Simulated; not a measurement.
A series of calculations on BN

### Vibrations

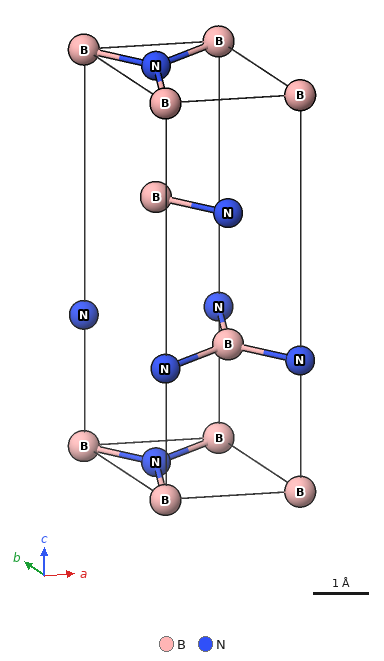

Phonons of a crystal of BN relaxed at 11 GPa, space group R3m (No. 160), at the zone centre. The picture is a ball-and-stick view of the conventional cell (3 times the calculation's cell), seen from a free direction. Lengths and directions refer to the drawn axes.

Method: DFT LDA, scalar-relativistic, plane waves, PAW.

Input
```yaml
crystal:
  lattice:
    - [2.4582966558, 0.0024317807, -0.236343788]
    - [-1.2198985138, 2.1342611755, 0.2363548145]
    - [-0.9673092518, -0.8666011761, 2.8327501079]
  atoms:
    - { symbol: B, position: [0.9930450853, 0.9924272927, -0.003141622] }
    - { symbol: "N", position: [0.6551039147, 0.3234567073, 0.989946622] }
basis:
  ecutwfc: 420
kpoints:
  mp_grid: { grid: [12, 12, 12] }
hamiltonian:
  xc: lda
scf:
  occupations: { method: fixed }
output:
  eigenvalues: true
phonons:
  method: dfpt
  dielectric: true
  rigid_motions: translations
  eigenvectors: true
```

Launched with:
```bash
dft run input.yaml --threads 1 --pin off --max-ram 3072MiB --backend cpu --events-out ev --progress --plain --runs-dir out
```

Frequencies are those without the non-analytic (LO–TO) term.

> Which optical modes does it have, at what frequencies, and is it stable there?

The calculation's cell holds 2 atoms, so there are 3 optical modes, in 2 levels. The optical modes span A₁ + E. No level is unstable.

| level | symmetry | frequency (cm⁻¹) | activity |
| --- | --- | --- | --- |
| 1 | A₁ | 693 | infrared- and Raman-active |
| 2 | E | 1429 | infrared- and Raman-active |

The modes drawn as arrows (one member of each degenerate set):

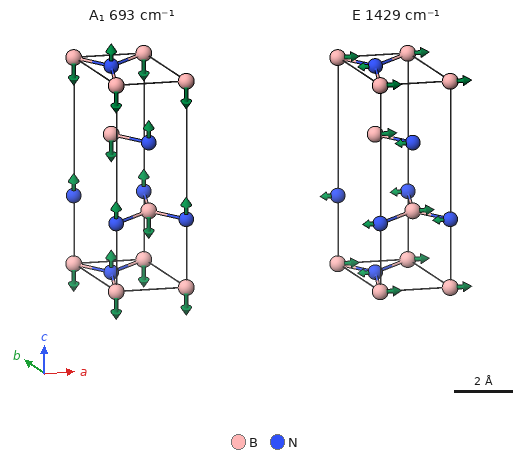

### Vibrations

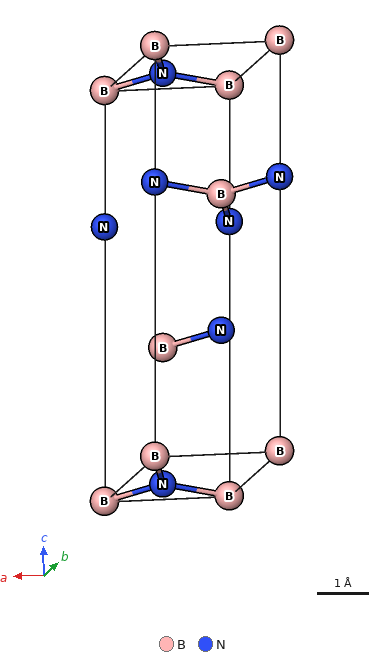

Phonons of crystalline BN relaxed at 6 GPa, space group R3m (No. 160), at the zone centre. The picture is a ball-and-stick view of the conventional cell (3 times the calculation's cell), seen from a free direction. Lengths and directions refer to the drawn axes.

The calculation used DFT PBE+D3(BJ), scalar-relativistic, plane waves, PAW. Set-up: plane-wave cutoff 420 eV; k-point mesh 12 × 12 × 12; occupations fixed; target pressure 6 GPa; no spin polarisation.

Frequencies are those without the non-analytic (LO–TO) term.

> Give the spectrum at this point.

The calculation's cell holds 2 atoms, so there are 3 optical modes, in 2 levels. The optical modes span A₁ + E. No level is unstable.

```csv
level,symmetry,frequency (cm⁻¹),activity
1,A₁,716,infrared- and Raman-active
2,E,1384,infrared- and Raman-active
```

The displacement patterns (one member of each degenerate set):

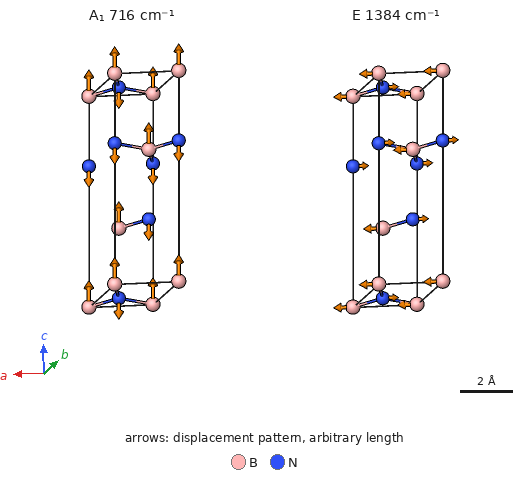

### One mode

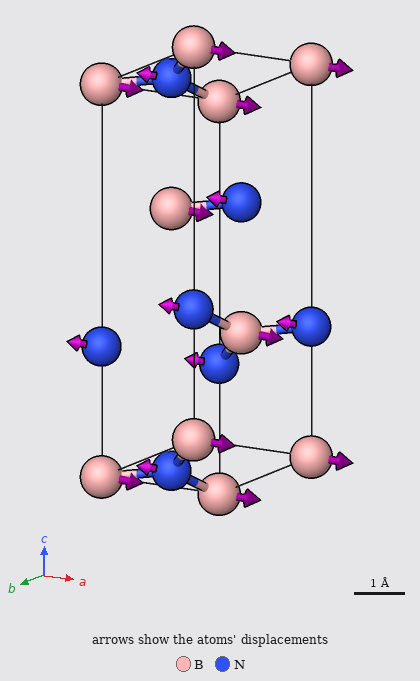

One vibrational mode of a crystal of BN relaxed at 5 GPa at the zone centre. Displacements are drawn as purple arrows; their common scale and sign are arbitrary. Style: ball-and-stick. Shown: the conventional cell (3 times the calculation's cell), from a free direction. Lengths and directions refer to the drawn axes.

Method: DFT LDA, scalar-relativistic, plane waves, PAW.

The input:
```yaml
crystal:
  lattice:
    - [2.4678408519, 0.0024414818, -0.2372585401]
    - [-1.2246344745, 2.1425474516, 0.2372696094]
    - [-0.9563934892, -0.8784700296, 2.9962270146]
  atoms:
    - { symbol: B, position: [0.9919098603, 0.9918586468, -0.0048454929] }
    - { symbol: "N", position: [0.6562391397, 0.3240253532, 0.9916504929] }
basis:
  ecutwfc: 420
kpoints:
  mp_grid: { grid: [12, 12, 12] }
hamiltonian:
  xc: lda
scf:
  occupations: { method: fixed }
output:
  eigenvalues: true
phonons:
  method: dfpt
  dielectric: true
  rigid_motions: translations
  eigenvectors: true
```

Run as
```bash
dft run input.yaml --threads 1 --pin off --max-ram 3072MiB --backend cpu --events-out ev --progress --plain --runs-dir out
```

Frequencies are those without the non-analytic (LO–TO) term.

Describe the mode and give its frequency.

Answer. This is the E mode (doubly degenerate; one member of the set is drawn) at 42.2 THz, the highest optical level, infrared- and Raman-active by symmetry. The B sublattice moves against the N sublattice, along a; it stretches short B–N bonds (1.43 Å); the kinetic energy is shared as B 56 %, N 44 %. Its infrared intensity is 54 (D/Å)²/amu for the set.

### Softest mode

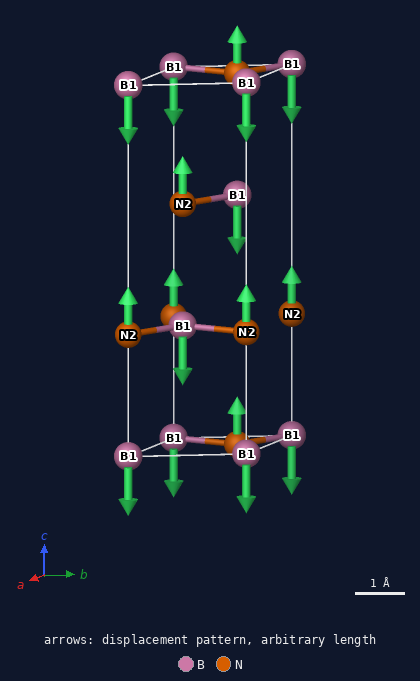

The lowest optical mode of crystalline BN relaxed at 22 GPa, space group R3m (No. 160), at the zone centre. Displacements are drawn as green arrows; their common scale and sign are arbitrary. The picture is a ball-and-stick view of the conventional cell (3 times the calculation's cell), seen slightly off an axis. Lengths and directions refer to the drawn axes.

Method: DFT LDA, scalar-relativistic, plane waves, PAW.

Input
```yaml
crystal:
  lattice:
    - [2.4437310257, 0.0024173722, -0.2349434297]
    - [-1.2126705047, 2.121615485, 0.2349543908]
    - [-0.9778149786, -0.8520548001, 2.6471745093]
  atoms:
    - { symbol: B, position: [0.996157345, 0.9939834225, 0.0015267675] }
    - { symbol: "N", position: [0.651991655, 0.3219005775, 0.9852782325] }
basis:
  ecutwfc: 420
kpoints:
  mp_grid: { grid: [12, 12, 12] }
hamiltonian:
  xc: lda
scf:
  occupations: { method: fixed }
output:
  eigenvalues: true
phonons:
  method: dfpt
  dielectric: true
  rigid_motions: translations
  eigenvectors: true
```

Command:
```bash
dft run input.yaml --threads 1 --pin off --max-ram 3072MiB --backend cpu --events-out ev --progress --plain --runs-dir out
```

Frequencies are those without the non-analytic (LO–TO) term.

Question: Is this crystal at a minimum with respect to the drawn distortion?

Answer: Yes: this softest mode has a real frequency, and so have all others here. That speaks for this wave vector alone: the rest of the zone isn't judged here. This is the A₁ mode at 625 cm⁻¹, the lowest optical level, infrared- and Raman-active by symmetry. The B sublattice moves against the N sublattice, along c; it mainly bends the B–N bonds; the kinetic energy is shared as B 56 %, N 44 %. Its infrared intensity is 7.9 (D/Å)²/amu.

### Softest mode

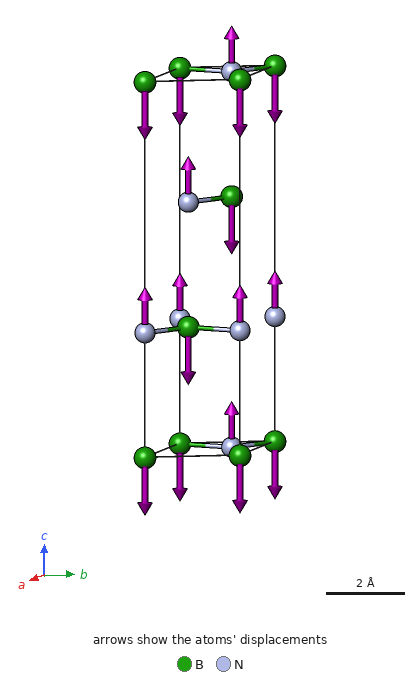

The lowest optical mode of a crystal of BN at 1.02 times its rest volume, space group R3m (No. 160), at the zone centre. The purple arrows give the relative displacements of the atoms. A ball-and-stick model of the conventional cell (3 times the calculation's cell), seen slightly off an axis. Lengths and directions refer to the drawn axes.

Theory: DFT LDA, scalar-relativistic, plane waves, PAW.

The input:
```yaml
crystal:
  lattice:
    - [2.4782157592, 0.002440689, -0.2380219281]
    - [-1.2297924825, 2.1515493172, 0.2380330439]
    - [-0.9279219756, -0.9009858841, 3.3439691391]
  atoms:
    - { symbol: B, position: [0.9910451598, 0.9914271657, -0.0061416745] }
    - { symbol: "N", position: [0.6571038402, 0.3244568343, 0.9929466745] }
basis:
  ecutwfc: 420
kpoints:
  mp_grid: { grid: [12, 12, 12] }
hamiltonian:
  xc: lda
scf:
  occupations: { method: fixed }
output:
  eigenvalues: true
phonons:
  method: dfpt
  dielectric: true
  rigid_motions: translations
  eigenvectors: true
```

Command:
```bash
dft run input.yaml --threads 1 --pin off --max-ram 3072MiB --backend cpu --events-out ev --progress --plain --runs-dir out
```

Frequencies are those without the non-analytic (LO–TO) term.

### Is this crystal at a minimum with respect to the drawn distortion?

Yes: this softest mode has a real frequency, and so have all others here. That speaks for this wave vector alone: the rest of the zone isn't judged here. This is the A₁ mode at 762 cm⁻¹, the lowest optical level, infrared- and Raman-active by symmetry. The B sublattice moves against the N sublattice, along c; the B–N bond lengths don't change to first order, so for these it is a bending, tilting or sliding motion; the kinetic energy is shared as B 56 %, N 44 %. Its infrared intensity is 2 (D/Å)²/amu.

Wall-clock times: LDA phonon run (4 runs), 74 to 84 s each; PBE+D3(BJ) phonon run, 89 s. They ran on one thread of Intel Xeon Platinum 8259CL (Skylake/Cascade Lake). The times give a sense of scale, and aren't a controlled comparison. The hosts were shared, and the program was a development build.
